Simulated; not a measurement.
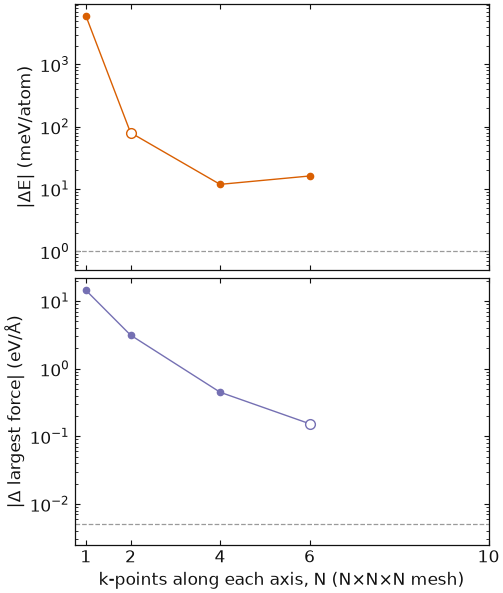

Scan of the k-point mesh.
ZrS (P1, 2 atoms in the cell); the program, DFT PBEsol, scalar-relativistic, plane waves, PAW; cutoff 420 eV, Gaussian smearing of 0.1 eV.
ΔE is the free energy less its value at the densest setting, 10×10×10.
Dashed lines or grey bands mark the tolerance: 1 meV/atom and 0.005 eV/Å.
On logarithmic panels, open markers lie below the reference value and filled ones above.
The atoms sit off their equilibrium sites.

> From which setting is the free energy converged to 1 meV/atom?

The free energy at the last setting but one, 6×6×6, is still more than 1 meV/atom from the densest setting's value, so the scan doesn't show it converged. It is off by 6100 meV/atom at 1×1×1, 12 meV/atom at 4×4×4 and 16 meV/atom at 6×6×6. The system is metallic at this level, and the Fermi surface makes the k-point sum converge slowly and unevenly.

> How does the largest force behave (tolerance 0.005 eV/Å)?

The largest force at the last setting but one, 6×6×6, is still more than 0.005 eV/Å from the densest setting's value, so the scan doesn't show it converged. It is off by 14 eV/Å at 1×1×1, 0.45 eV/Å at 4×4×4 and 0.15 eV/Å at 6×6×6.

Cost: 5 timed runs behind this (PBEsol single point; inputs of 2 atoms) needed 0.75 to 36 s of wall time each (median 3.8 s), on one thread of Arm Neoverse V1. Launch command: `dft run input.yaml --threads 1 --pin off --max-ram 2560MiB --backend cpu --events-out ev --progress --plain --runs-dir out`. The hosts were shared, and the program was a development build.
